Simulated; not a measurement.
**MgO: density, localisation and related maps**

```
Mg O
1.0
     2.96067    0.00000    0.00000
    -1.48034    2.56402    0.00000
     0.00000    0.00000   59.24043
Mg O
24 24
Direct
  0.33333 0.66667 0.04230
  0.00000 0.00000 0.37564
  0.66667 0.33333 0.70897
  0.33333 0.66667 0.29103
  0.00000 0.00000 0.62436
  0.66667 0.33333 0.95770
  0.66667 0.33333 0.12564
  0.33333 0.66667 0.45897
  0.00000 0.00000 0.79230
  0.00000 0.00000 0.20770
  0.66667 0.33333 0.54103
  0.33333 0.66667 0.87436
  0.66667 0.33333 0.24872
  0.33333 0.66667 0.58206
  0.00000 0.00000 0.91539
  0.00000 0.00000 0.08461
  0.66667 0.33333 0.41794
  0.33333 0.66667 0.75128
  0.33333 0.66667 0.16667
  0.00000 0.00000 0.50000
  0.66667 0.33333 0.83333
  0.00000 0.00000 0.00000
  0.66667 0.33333 0.33333
  0.33333 0.66667 0.66667
  0.00000 0.00000 0.14615
  0.66667 0.33333 0.47948
  0.33333 0.66667 0.81282
  0.66667 0.33333 0.18718
  0.33333 0.66667 0.52052
  0.00000 0.00000 0.85385
  0.33333 0.66667 0.10512
  0.00000 0.00000 0.43846
  0.66667 0.33333 0.77179
  0.33333 0.66667 0.22821
  0.00000 0.00000 0.56154
  0.66667 0.33333 0.89488
  0.00000 0.00000 0.31288
  0.66667 0.33333 0.64621
  0.33333 0.66667 0.97954
  0.66667 0.33333 0.02046
  0.33333 0.66667 0.35379
  0.00000 0.00000 0.68712
  0.00000 0.00000 0.26918
  0.66667 0.33333 0.60252
  0.33333 0.66667 0.93585
  0.66667 0.33333 0.06415
  0.33333 0.66667 0.39748
  0.00000 0.00000 0.73082
```

Space group R-3m; a cell that goes back to a database of computed crystals (as listed there, or changed since), not necessarily the ambient phase; started from the database structure prototype, which need not be the ambient phase.

Method: DFT, PBE0, plane waves, PAW.

In a PAW calculation such maps are meaningful between the atoms, not at the nuclei.

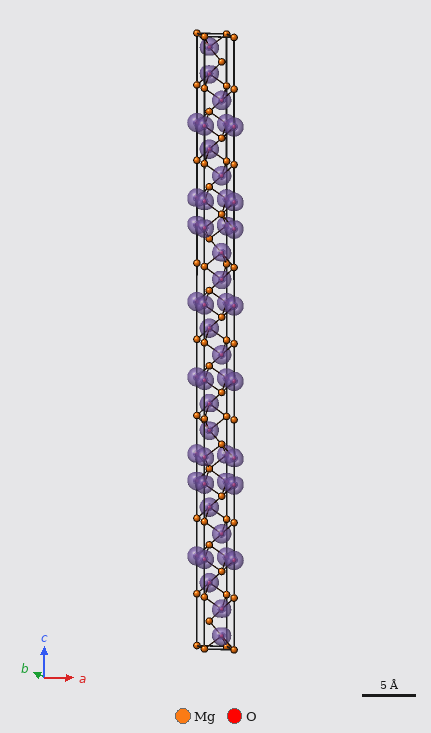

Figure 1. Isosurface of the ELF at 0.7 (purple), seen slightly off an axis. Only the valence region is drawn (cores and ρ < 0.01 e/Å³ removed). Sticks mark near contacts.

Question: Where are the electrons localised?

Answer: At this value the surface marks out 24 regions wrapped around O (the valence shell of each), counted in one cell of 48 atoms. Regions shared between cells count once. Profiles from the grid: Mg–O (2.10 Å): the ELF peaks at about 0.85 in the valence shell of O, 0.6 Å from its nucleus, and is about 0.35 at the midpoint (an ionic contact with no shared pair). Mg–O (2.14 Å): the ELF peaks at about 0.85 in the valence shell of O, 0.6 Å from its nucleus, and is about 0.35 at the midpoint (a closed-shell, largely ionic contact).

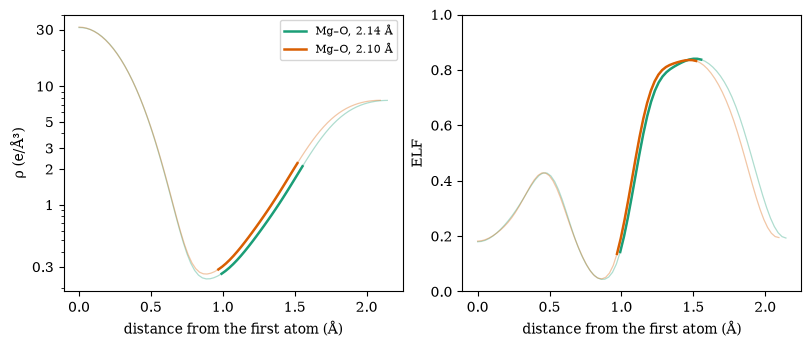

Figure 2. Valence electron density and ELF along straight lines between neighbouring atoms. Thin, pale parts lie inside the atomic spheres.

Question: Compare the contacts.

Answer: Mg–O (2.14 Å): the density is about 0.32 e/Å³ at the midpoint; the ELF peaks at about 0.85 in the valence shell of O, 0.6 Å from its nucleus, and is about 0.35 at the midpoint: an ionic contact with no shared pair.
Mg–O (2.10 Å): ρ at the midpoint is about 0.34 e/Å³; the ELF peaks at about 0.85 in the valence shell of O, 0.6 Å from its nucleus, and is about 0.35 at the midpoint (a closed-shell, largely ionic contact).

Question: Metal or insulator at this level of theory?

Answer: It is gapped, with a Kohn–Sham gap of 6.6 eV on the k-point mesh (the band edges may lie off the mesh, which would make the gap smaller).

The PBE0 single point behind this (16 atoms in its input) took 3.2 min of wall time on one NVIDIA H100 GPU, with 2 threads of AMD EPYC 7R13 (Zen 3). The host was shared with other jobs. The program was a development build.
